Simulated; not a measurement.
**Run report: B$_{25}$N$_{23}$ (charge −1), geometry relaxation (part 3 of 3)**

Continued. System: B$_{25}$N$_{23}$ (defect cell, 48 atoms in the cell, total charge −1). Method: DFT PBE+D3(BJ), scalar-relativistic, plane waves, PAW, spin-polarised; cutoff 420 eV, 2×2×2 k-mesh, Gaussian smearing of 0.01 eV, collinear spins. The structure derives from a Materials Project entry. It belongs to a series of runs on one base structure; here: B on a N site (a), charge -1, atoms relaxed at the host's cell.

**Output, continued**
```
--- Relaxed structure (5 steps of the walk, 5 accepted, 0 SCFs on fresh bases) ---
  F+E_penalty+E_count = -12782.61306706 eV   max|allowed force component| = 5.655e-3 eV/Å
  atoms:
    - { symbol: B, position: [0.9907260973879188, 0.005549833434108864, 0.0055498334341088085] }
    - { symbol: B, position: [0.8290423397616478, 0.7940502703307462, 0.043665764713760095] }
    - { symbol: B, position: [0.8290423397616477, 0.04366576471376028, 0.7940502703307457] }
    - { symbol: B, position: [0.6680006195662316, 0.5821039720922361, 0.0810106537337315] }
    - { symbol: B, position: [0.1558464744823823, 0.2139383660054961, 0.967188768295322] }
    - { symbol: B, position: [0.66785392688565, 0.8324048004536087, 0.8324048004536087] }
    - { symbol: B, position: [0.19259228796809186, 0.4387029628383138, 0.7033891466752195] }
    - { symbol: B, position: [0.6680006195662317, 0.08101065373373154, 0.5821039720922362] }
    - { symbol: B, position: [0.19259228796809208, 0.7033891466752196, 0.4387029628383139] }
    - { symbol: B, position: [0.15584647448238254, 0.9671887682953221, 0.213938366005496] }
    - { symbol: B, position: [0.5032309159139097, 0.37349037416022346, 0.12464772476016704] }
    - { symbol: B, position: [0.4968614240728713, 0.6271781931869007, 0.8770124009662064] }
    - { symbol: B, position: [0.9960301262944219, 0.2528467010217676, 0.7520349054838663] }
    - { symbol: B, position: [0.4968614240728713, 0.8770124009662063, 0.6271781931869007] }
    - { symbol: B, position: [1.0145963668736584, 0.4830227388347371, 0.483022738834737] }
    - { symbol: B, position: [0.5032309159139097, 0.12464772476016718, 0.37349037416022324] }
    - { symbol: B, position: [0.996030126294422, 0.7520349054838665, 0.2528467010217673] }
    - { symbol: B, position: [0.32732351215318584, 0.4213649003843877, 0.9242987581052851] }
    - { symbol: B, position: [0.3298861614398599, 0.6686353261405433, 0.6686353261405432] }
    - { symbol: B, position: [0.8236482145440736, 0.29384549675625704, 0.5464053866939825] }
    - { symbol: B, position: [0.32732351215318606, 0.9242987581052851, 0.42136490038438773] }
    - { symbol: B, position: [0.8236482145440736, 0.5464053866939826, 0.293845496756257] }
    - { symbol: B, position: [0.6687802697671756, 0.33156551314678534, 0.3315655131467857] }
    - { symbol: B, position: [0.3309805398092644, 0.1692264733756857, 0.16922647337568567] }
    - { symbol: B, position: [0.17866960243899543, 0.513139764574851, 0.513139764574851] }
    - { symbol: N, position: [0.9355431411153577, 0.34634230160132257, 0.6000738869534442] }
    - { symbol: N, position: [0.9355431411153579, 0.6000738869534442, 0.34634230160132246] }
    - { symbol: N, position: [0.7712494837016689, 0.13985725593731163, 0.6424346074740522] }
    - { symbol: N, position: [0.27682644808618206, 0.7714352179314734, 0.5149373496869135] }
    - { symbol: N, position: [0.7705056066278598, 0.3918186708133085, 0.39181867081330873] }
    - { symbol: N, position: [0.27029607240801423, 0.020672257124175496, 0.2687234805657175] }
    - { symbol: N, position: [0.771249483701669, 0.6424346074740523, 0.1398572559373116] }
    - { symbol: N, position: [0.2702960724080143, 0.26872348056571754, 0.020672257124175454] }
    - { symbol: N, position: [0.276826448086182, 0.5149373496869135, 0.7714352179314734] }
    - { symbol: N, position: [0.6105980200417047, 0.9301118865975158, 0.6810008242827483] }
    - { symbol: N, position: [0.620011141238934, 0.17509051409144133, 0.42559482723777414] }
    - { symbol: N, position: [0.10669309218799572, 0.8134283778436942, 0.30457397999362407] }
    - { symbol: N, position: [0.620011141238934, 0.4255948272377739, 0.17509051409144138] }
    - { symbol: N, position: [0.09767084785849049, 0.06382364266444156, 0.06382364266444158] }
    - { symbol: N, position: [0.6105980200417046, 0.6810008242827483, 0.9301118865975158] }
    - { symbol: N, position: [0.10669309218799583, 0.30457397999362407, 0.813428377843694] }
    - { symbol: N, position: [0.44069453975393097, 0.9775168417358067, 0.4755652492271766] }
    - { symbol: N, position: [0.4519604236378018, 0.21821971537037543, 0.21821971537037532] }
    - { symbol: N, position: [0.9367433631470957, 0.8517032655035023, 0.10133627133699742] }
    - { symbol: N, position: [0.4406945397539307, 0.4755652492271764, 0.9775168417358067] }
    - { symbol: N, position: [0.9367433631470957, 0.10133627133699756, 0.8517032655035024] }
    - { symbol: N, position: [0.7755711657765416, 0.8899147330919849, 0.8899147330919849] }
    - { symbol: N, position: [0.43819255872137614, 0.726445646871009, 0.726445646871009] }
--- Löwdin populations: 48 sites ---
  site symbol       q [e]    m [muB]
     0      B      2.6241     0.0069
     1      B      2.6197     0.0051
     2      B      2.6197     0.0051
     3      B      2.6176     0.0020
     4      B      2.6381     0.0034
     5      B      2.6125     0.0057
     6      B      2.7966     0.0988
     7      B      2.6176     0.0020
     8      B      2.7966     0.0988
     9      B      2.6381     0.0034
    10      B      2.6132     0.0000
    11      B      2.6174     0.0037
    12      B      2.6139     0.0229
    13      B      2.6174     0.0037
    14      B      2.7953     0.0999
    15      B      2.6132     0.0000
    16      B      2.6139     0.0229
    17      B      2.6352     0.0032
    18      B      2.6135     0.0220
    19      B      2.6335     0.0031
    20      B      2.6352     0.0032
    21      B      2.6335     0.0031
    22      B      2.6141     0.0004
    23      B      2.6307     0.0030
    24      B      3.4270     0.4721
    25      N      5.3264     0.0073
    26      N      5.3264     0.0073
    27      N      5.3418     0.0005
    28      N      5.3275     0.0077
    29      N      5.3457     0.0034
    30      N      5.3496     0.0038
    31      N      5.3418     0.0005
    32      N      5.3496     0.0038
    33      N      5.3275     0.0077
    34      N      5.3404     0.0018
    35      N      5.3372     0.0118
    36      N      5.3258     0.0077
    37      N      5.3372     0.0118
    38      N      5.3425    -0.0006
    39      N      5.3404     0.0018
    40      N      5.3258     0.0077
    41      N      5.3425    -0.0001
    42      N      5.3397     0.0131
    43      N      5.3405     0.0009
    44      N      5.3425    -0.0001
    45      N      5.3405     0.0009
    46      N      5.3402     0.0016
    47      N      5.3411     0.0019
  spilling = 0.007012 (of n_electrons = 191.000000)
```

**File populations.tsv**
```
# site	symbol	l	j	q_up	q_dn
# orbitals = lowdin
# n_electrons = 191.000000
# spilling = 0.007012
0	B	0_2S	-	0.314932	0.314535
0	B	1_2P	-	1.000599	0.994079
1	B	0_2S	-	0.313641	0.313366
1	B	1_2P	-	0.998775	0.993938
2	B	0_2S	-	0.313641	0.313366
2	B	1_2P	-	0.998775	0.993938
3	B	0_2S	-	0.311753	0.311717
3	B	1_2P	-	0.998047	0.996125
4	B	0_2S	-	0.313083	0.313054
4	B	1_2P	-	1.007673	1.004262
5	B	0_2S	-	0.312254	0.311999
5	B	1_2P	-	0.996825	0.991425
6	B	0_2S	-	0.344969	0.342971
6	B	1_2P	-	1.102720	1.005899
7	B	0_2S	-	0.311753	0.311717
7	B	1_2P	-	0.998047	0.996125
8	B	0_2S	-	0.344969	0.342971
8	B	1_2P	-	1.102720	1.005899
9	B	0_2S	-	0.313083	0.313054
9	B	1_2P	-	1.007673	1.004262
10	B	0_2S	-	0.311024	0.311166
10	B	1_2P	-	0.995580	0.995435
11	B	0_2S	-	0.313051	0.312859
11	B	1_2P	-	0.997503	0.994011
12	B	0_2S	-	0.319363	0.317827
12	B	1_2P	-	0.999023	0.977696
13	B	0_2S	-	0.313051	0.312859
13	B	1_2P	-	0.997503	0.994011
14	B	0_2S	-	0.345696	0.343641
14	B	1_2P	-	1.101927	1.004043
15	B	0_2S	-	0.311024	0.311166
15	B	1_2P	-	0.995580	0.995435
16	B	0_2S	-	0.319363	0.317827
16	B	1_2P	-	0.999023	0.977696
17	B	0_2S	-	0.313128	0.313130
17	B	1_2P	-	1.006070	1.002907
18	B	0_2S	-	0.318666	0.317165
18	B	1_2P	-	0.999074	0.978559
19	B	0_2S	-	0.313344	0.313345
19	B	1_2P	-	1.004951	1.001846
20	B	0_2S	-	0.313128	0.313130
20	B	1_2P	-	1.006070	1.002907
21	B	0_2S	-	0.313344	0.313345
21	B	1_2P	-	1.004951	1.001846
22	B	0_2S	-	0.311194	0.311342
22	B	1_2P	-	0.996063	0.995510
23	B	0_2S	-	0.312416	0.312381
23	B	1_2P	-	1.004435	1.001488
24	B	0_2S	-	0.381822	0.348140
24	B	1_2P	-	1.567759	1.129300
25	N	0_2S	-	0.578520	0.578696
25	N	1_2P	-	2.088347	2.080839
26	N	0_2S	-	0.578520	0.578696
26	N	1_2P	-	2.088347	2.080839
27	N	0_2S	-	0.574926	0.574956
27	N	1_2P	-	2.096260	2.095688
28	N	0_2S	-	0.578472	0.578628
28	N	1_2P	-	2.089151	2.081245
29	N	0_2S	-	0.576251	0.576113
29	N	1_2P	-	2.098264	2.095039
30	N	0_2S	-	0.576781	0.576679
30	N	1_2P	-	2.099944	2.096229
31	N	0_2S	-	0.574926	0.574956
31	N	1_2P	-	2.096260	2.095688
32	N	0_2S	-	0.576781	0.576679
32	N	1_2P	-	2.099944	2.096229
33	N	0_2S	-	0.578472	0.578628
33	N	1_2P	-	2.089151	2.081245
34	N	0_2S	-	0.575188	0.575045
34	N	1_2P	-	2.095901	2.094286
35	N	0_2S	-	0.575557	0.573518
35	N	1_2P	-	2.098929	2.089193
36	N	0_2S	-	0.578183	0.578318
36	N	1_2P	-	2.088578	2.080757
37	N	0_2S	-	0.575557	0.573518
37	N	1_2P	-	2.098929	2.089193
38	N	0_2S	-	0.574902	0.574913
38	N	1_2P	-	2.096038	2.096627
39	N	0_2S	-	0.575188	0.575045
39	N	1_2P	-	2.095901	2.094286
40	N	0_2S	-	0.578183	0.578318
40	N	1_2P	-	2.088578	2.080757
41	N	0_2S	-	0.575002	0.574985
41	N	1_2P	-	2.096192	2.096323
42	N	0_2S	-	0.576356	0.574175
42	N	1_2P	-	2.100088	2.089123
43	N	0_2S	-	0.577869	0.577912
43	N	1_2P	-	2.092865	2.091879
44	N	0_2S	-	0.575002	0.574985
44	N	1_2P	-	2.096192	2.096323
45	N	0_2S	-	0.577869	0.577912
45	N	1_2P	-	2.092865	2.091879
46	N	0_2S	-	0.575876	0.575742
46	N	1_2P	-	2.095057	2.093547
47	N	0_2S	-	0.577297	0.577347
47	N	1_2P	-	2.094194	2.092281
```

**Trajectory as extended XYZ (Å, eV, eV/Å), 2 of the 5 frames kept, from step=1 to step=5**
```
48
Lattice="-6.2653 -3.6173 3.2949 -7.5183 1.4469 -3.2949 -2.5061 -7.2345 -3.2949" Properties=species:S:1:pos:R:3:forces:R:3 step=1 energy=-12782.41920
B    -6.2657   -3.6175    3.2308    0.0554   0.0320  -0.0169
B   -11.2735   -2.1660   -0.0381   -0.0777  -0.0434   0.0280
B    -7.5125   -8.6802   -0.0381   -0.0764  -0.0456   0.0280
B    -8.7663   -2.1563   -0.0344    0.1838  -0.0951   0.0622
B    -5.0101   -7.2608   -3.3683    0.0539   0.4301   0.0238
B   -12.5290   -7.2336   -3.3265    0.0263   0.0152   0.2501
B    -6.2668   -5.1937   -3.0668   -0.0044   1.8491   0.0715
B    -6.2506   -6.5137   -0.0344    0.0096   0.2067   0.0622
B    -7.6313   -2.8304   -3.0668    1.5992  -0.9284   0.0715
B    -8.7931   -0.7084   -3.3683    0.3995  -0.1684   0.0238
B    -6.2748   -2.1780   -0.0430   -0.0031  -0.2512  -0.2408
B   -10.0255   -7.2333   -3.3276    0.0232   0.0521   0.0279
B   -10.0226   -8.6803    0.0217   -0.4032   0.2316  -0.0570
B   -11.2770   -5.0657   -3.3276    0.0567  -0.0060   0.0279
B   -11.1604   -6.4435    0.2155   -1.5974  -0.9223   0.0902
B    -5.0236   -4.3451   -0.0430   -0.2191   0.1229  -0.2408
B   -12.5287   -4.3397    0.0217   -0.0011  -0.4650  -0.0570
B    -7.5352   -7.2702   -3.3387   -0.0610   0.3940   0.0184
B    -8.7718   -5.0644   -3.2551    0.3971   0.2293  -0.0437
B    -8.7291   -6.5037   -0.0374   -0.3390  -0.2052   0.0103
B   -10.0638   -2.8906   -3.3387    0.3107  -0.2498   0.0184
B    -9.9969   -4.3078   -0.0374   -0.3472  -0.1910   0.0103
B    -7.5150   -4.3388   -0.0348    0.1323   0.0764  -0.2466
B    -3.7711   -2.1772   -0.0728   -0.1410  -0.0814   0.0176
B    -6.2622   -3.6155   -2.8023   -0.0010  -0.0006  -0.1740
N    -9.9653   -7.2200    0.0307    0.8011  -0.2184  -0.1194
N   -11.2354   -5.0201    0.0307    0.2114   0.8029  -0.1194
N    -7.4916   -7.2358   -0.0503    0.1061  -0.0569  -0.0158
N    -8.8276   -3.6052   -3.2514   -0.8033  -0.2098  -0.1215
N    -8.7553   -5.0549   -0.0491    0.1309   0.0756   0.0426
N    -2.5240   -2.8921   -0.0774   -0.1315   0.0940   0.0132
N   -10.0122   -2.8700   -0.0503    0.0037   0.1203  -0.0158
N    -3.7666   -0.7398   -0.0774    0.0157  -0.1609   0.0132
N    -7.5360   -5.8423   -3.2514   -0.5833  -0.5908  -0.1215
N   -12.5228   -5.7900   -3.3265    0.0020  -0.0306  -0.0951
N    -6.2676   -5.0674   -0.0303    0.0290  -0.1922   0.3738
N    -7.5535   -1.4122   -3.2701   -0.2256   0.8094  -0.1199
N    -7.5223   -2.8942   -0.0303   -0.1520   0.1212   0.3738
N    -1.2536   -0.7238   -0.1118    0.0119   0.0069   0.0164
N   -11.2757   -7.9500   -3.3265   -0.0255   0.0170  -0.0951
N    -4.9998   -5.8354   -3.2701    0.5881  -0.6001  -0.1199
N   -11.3017   -3.6207   -3.3494   -0.0532  -0.0542   0.0227
N    -5.0230   -2.9000   -0.0508    0.1450   0.0837   0.4111
N   -12.5282   -2.8934   -0.0434    0.0278   0.2938   0.0008
N    -8.7865   -7.9772   -3.3494   -0.0736  -0.0190   0.0227
N    -8.7698   -9.4030   -0.0434    0.2683  -0.1228   0.0008
N   -13.7810   -7.9565   -3.3315   -0.0063  -0.0036  -0.0894
N   -10.0220   -5.7862   -3.3216   -0.2623  -0.1515  -0.0236
48
Lattice="-6.2653 -3.6173 3.2949 -7.5183 1.4469 -3.2949 -2.5061 -7.2345 -3.2949" Properties=species:S:1:pos:R:3:forces:R:3 step=5 energy=-12782.61307
B    -6.2628   -3.6158    3.2278    0.0002   0.0001  -0.0011
B   -11.2736   -2.1658   -0.0286    0.0018   0.0006   0.0005
B    -7.5125   -8.6803   -0.0286    0.0014   0.0013   0.0005
B    -8.7647   -2.1602    0.0161    0.0006  -0.0022  -0.0014
B    -5.0088   -7.2513   -3.3782   -0.0012  -0.0006  -0.0017
B   -12.5287   -7.2334   -3.2849    0.0010   0.0006  -0.0045
B    -6.2677   -5.1506   -3.1285   -0.0013   0.0024   0.0049
B    -6.2531   -6.5104    0.0161   -0.0016   0.0016  -0.0014
B    -7.5944   -2.8527   -3.1285    0.0014  -0.0024   0.0049
B    -8.7842   -0.7120   -3.3782   -0.0011  -0.0007  -0.0017
B    -6.2733   -2.1817    0.0168    0.0005  -0.0023  -0.0023
B   -10.0262   -7.2346   -3.3190   -0.0008  -0.0017   0.0026
B   -10.0261   -8.6777   -0.0292    0.0031  -0.0008  -0.0038
B   -11.2784   -5.0657   -3.3190   -0.0019   0.0002   0.0026
B   -11.1988   -6.4656    0.1600    0.0002   0.0001   0.0057
B    -5.0260   -4.3420    0.0168   -0.0018   0.0015  -0.0023
B   -12.5281   -4.3440   -0.0292    0.0009   0.0030  -0.0038
B    -7.5351   -7.2612   -3.3553    0.0014  -0.0009   0.0003
B    -8.7695   -5.0631   -3.3192   -0.0011  -0.0006  -0.0003
B    -8.7390   -6.5072   -0.0547   -0.0003   0.0012   0.0000
B   -10.0560   -2.8950   -3.3553    0.0000   0.0017   0.0003
B   -10.0049   -4.3146   -0.0547    0.0009  -0.0009   0.0000
B    -7.5139   -4.3381    0.0186   -0.0015  -0.0008  -0.0021
B    -3.7701   -2.1767   -0.0246    0.0004   0.0002  -0.0019
B    -6.2634   -3.6162   -2.7928   -0.0010  -0.0006  -0.0030
N    -9.9692   -7.2242   -0.0358   -0.0011  -0.0009   0.0004
N   -11.2410   -5.0215   -0.0358   -0.0014  -0.0005   0.0004
N    -7.4936   -7.2352   -0.0364    0.0009  -0.0023   0.0013
N    -8.8248   -3.6105   -3.3263    0.0008  -0.0010  -0.0018
N    -8.7552   -5.0548   -0.0433    0.0039   0.0022  -0.0020
N    -2.5224   -2.8919   -0.0629   -0.0025   0.0018   0.0015
N   -10.0126   -2.8721   -0.0364   -0.0015   0.0019   0.0013
N    -3.7656   -0.7385   -0.0629    0.0003  -0.0031   0.0015
N    -7.5392   -5.8373   -3.3263   -0.0005   0.0012  -0.0018
N   -12.5251   -5.7896   -3.2966    0.0010  -0.0022   0.0012
N    -6.2675   -5.0684    0.0637    0.0015  -0.0004   0.0024
N    -7.5474   -1.4124   -3.3321   -0.0004   0.0007   0.0010
N    -7.5231   -2.8936    0.0637    0.0004   0.0015   0.0024
N    -1.2517   -0.7227   -0.0988    0.0010   0.0006   0.0002
N   -11.2765   -7.9523   -3.2966   -0.0013   0.0020   0.0012
N    -4.9969   -5.8300   -3.3321    0.0004  -0.0007   0.0010
N   -11.3022   -3.6202   -3.3357    0.0005  -0.0015  -0.0029
N    -5.0192   -2.8978    0.0511   -0.0006  -0.0003   0.0032
N   -12.5263   -2.8892   -0.0537   -0.0003   0.0006   0.0008
N    -8.7863   -7.9779   -3.3357   -0.0011   0.0012  -0.0029
N    -8.7653   -9.4035   -0.0537    0.0004  -0.0005   0.0008
N   -13.7801   -7.9559   -3.3089   -0.0005  -0.0003   0.0015
N   -10.0276   -5.7895   -3.3433    0.0000   0.0000  -0.0018
```

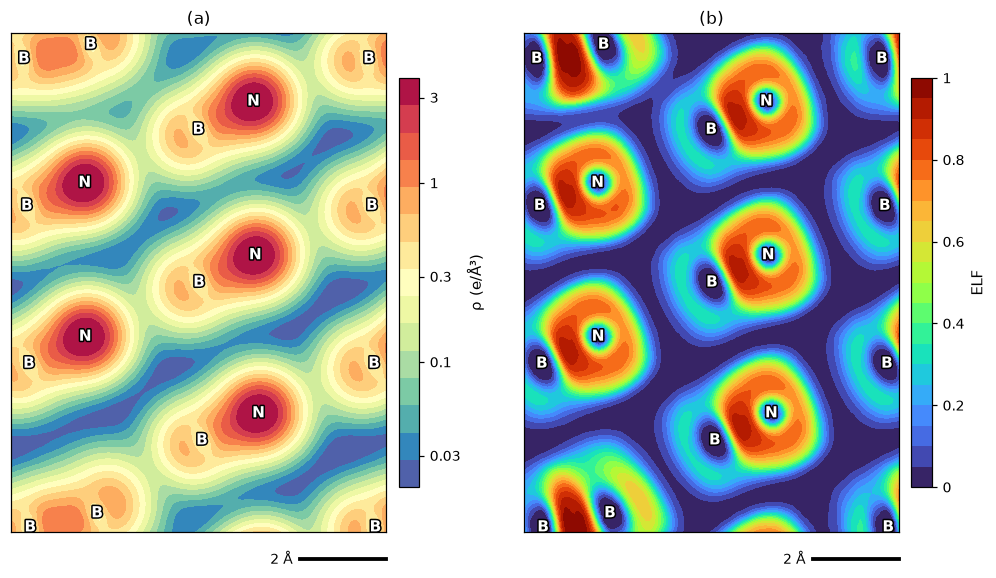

Fig. 1: (a) valence electron density; (b) ELF on the (011̄) plane of the calculation cell. The section cuts through B and N sites. B–N (1.45 Å): the density is about 1.8 e/Å³ at the midpoint; the ELF peaks at about 0.95 between the atoms, which marks a polar covalent bond. B–B (1.57 Å): ρ at the midpoint is about 1.3 e/Å³, a local maximum along the line; the ELF peaks at about 1 between the atoms (a shared electron pair). Away from the nuclei the density in this plane falls to 0.02 e/Å³ at its lowest. In a PAW calculation such maps are meaningful between the atoms, not at the nuclei.

A run of the PBE+D3(BJ) relaxation behind this (48 atoms in its input) took 2.3 min of wall time on 4 threads of Arm Neoverse V1, with a peak memory of 1.5 GiB. The command was `dft run input.yaml --threads 4 --pin off --max-ram 6144MiB --backend cpu --events-out ev --progress --plain --runs-dir out`. The machine was shared with other jobs. The program was a development build.
